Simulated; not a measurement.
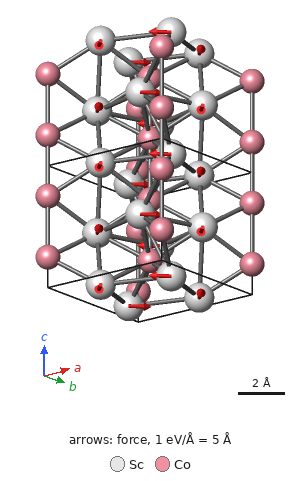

Starting geometry of crystalline Sc$_{2}$Co (set up in I4/mcm) with the computed forces as red arrows. The picture is a ball-and-stick view of the conventional cell (2 times the calculation's cell), repeated 1 × 1 × 2 with one cell outlined, seen from a free direction. Lengths and directions refer to the drawn axes.

Level of theory: DFT PBE, scalar-relativistic, plane waves, PAW.

Input file:
```yaml
crystal:
  lattice:
    - [-3.1885, 3.1885, 2.809]
    - [3.1885, -3.1885, 2.809]
    - [3.1885, 3.1885, -2.809]
  atoms:
    - { symbol: Sc, position: [0.6744, 0.1744, 0.8488] }
    - { symbol: Sc, position: [0.1744, 0.3256, 0.5] }
    - { symbol: Sc, position: [0.3256, 0.8256, 0.1512] }
    - { symbol: Sc, position: [0.8256, 0.6744, 0.5] }
    - { symbol: Co, position: [0.25, 0.25, 0.0] }
    - { symbol: Co, position: [0.75, 0.75, 0.0] }
basis:
  ecutwfc: 420
kpoints:
  mp_grid: { grid: [8, 8, 8] }
hamiltonian:
  xc: pbe
scf:
  occupations: { method: gaussian, width: 0.1 }
output:
  forces: true
  stress: true
  eigenvalues: true
  write_density: true
  write_potential: true
  elf: true
  volumetric_format: npy
relax:
  adjacent_minimum: "off"
  f_tol: 0.005
  max_steps: 80
  cell: { stress_tol: 0.05 }
```

Launched with:
```bash
dft run input.yaml --threads 1 --pin off --max-ram 2560MiB --backend cpu --events-out ev --progress --plain --runs-dir out
```

### Is this structure relaxed? If not, where do the atoms go?

It isn't relaxed: the largest force vector, on Sc atoms, is 0.20 eV/Å. The atoms end up moving mostly along the starting forces (cosine between the two patterns 1.00). The largest moves relative to the cell, 0.033 Å, are those of Sc1, Sc2, Sc3 and Sc4. Sc2 goes along [−1 1 0]. Co stays in place. Cell: a = b 6.377 → 6.302 Å (−1.2 %), c 5.618 → 5.632 Å (+0.2 %). Volume −2.1 %. Near-neighbour distances that change, for instance: Sc1–Sc2 3.331 → 3.279 Å, Sc1–Co5 2.742 → 2.712 Å, Sc1–Sc3 3.146 → 3.176 Å, Sc1–Sc3 (another image) 3.122 → 3.093 Å. The space group stays I4/mcm (No. 140). After 2 accepted moves (4 points after the start) the energy has fallen by 5.5 meV per atom. Largest force component: 0.14 eV/Å at the start, 0.0032 eV/Å at the end. The pressure goes from −2.14 to −0.03 GPa. The line search rejected the trial step at point 1 of the run, counted from 0. The SCF was repeated once at an unchanged geometry on a basis and grid sized afresh for the cell, which shifted the energy by 0.1 meV per atom at most.

Cost: the PBE cell relaxation behind this (6 atoms in its input) took 1.8 min of wall time on one thread of Intel Xeon Platinum 8488C (Sapphire Rapids). The host was shared with other jobs. The program was a development build.
